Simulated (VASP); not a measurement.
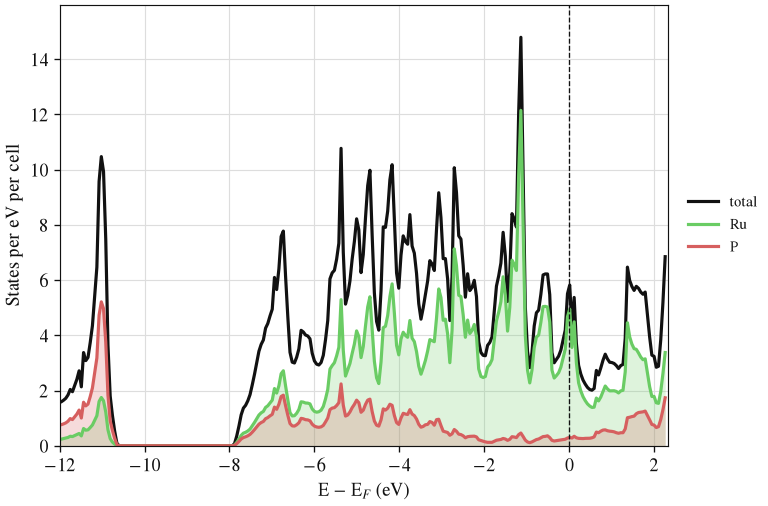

Density of states. Energies are counted from the Fermi level. The partial curves are projected inside the PAW spheres; the rest of the total lies in parts that aren't drawn and between the spheres.

System: RuP, space group Pnma, 8 atoms in the cell; a = 5.53 Å, b = 3.18 Å, c = 6.13 Å, α = 90.00°, β = 90.00°, γ = 90.00°.

VASP 6.6.1; PBEsol, VASP PAW PBE potentials, release 64 (P, Ru_pv), no spin polarisation, no spin-orbit coupling, 5×8×5 k mesh in the self-consistent step, 520 eV cutoff, Fermi-Dirac smearing of 0.1 eV.

What is the density of states at the Fermi level?

It is a metal. The density of states is about 5 per eV and cell at the Fermi level (mean within 0.1 eV) and changes fast nearby: within 0.3 eV it runs from 2.5 to 5.8 per eV and cell.

What carries the states at the Fermi level?

By projected weight, the states within 0.3 eV of the Fermi level are Ru almost alone (inside the spheres).

The density of states was taken on a 8×12×8 mesh with the tetrahedron method. The PAW data sets were made with another functional. The k mesh is thin for a metal, so its Fermi level is uncertain. The cell was derived from a database entry in an earlier step, so it needn't be the measured one.

Timing: the VASP run behind this (8 atoms in its input) took 9.1 min on one MPI rank of Intel Xeon Platinum 8488C (Sapphire Rapids). Launch command: `mpirun -np 1 vasp_std > vasp.out`. The host was shared with other jobs, which can slow a run.
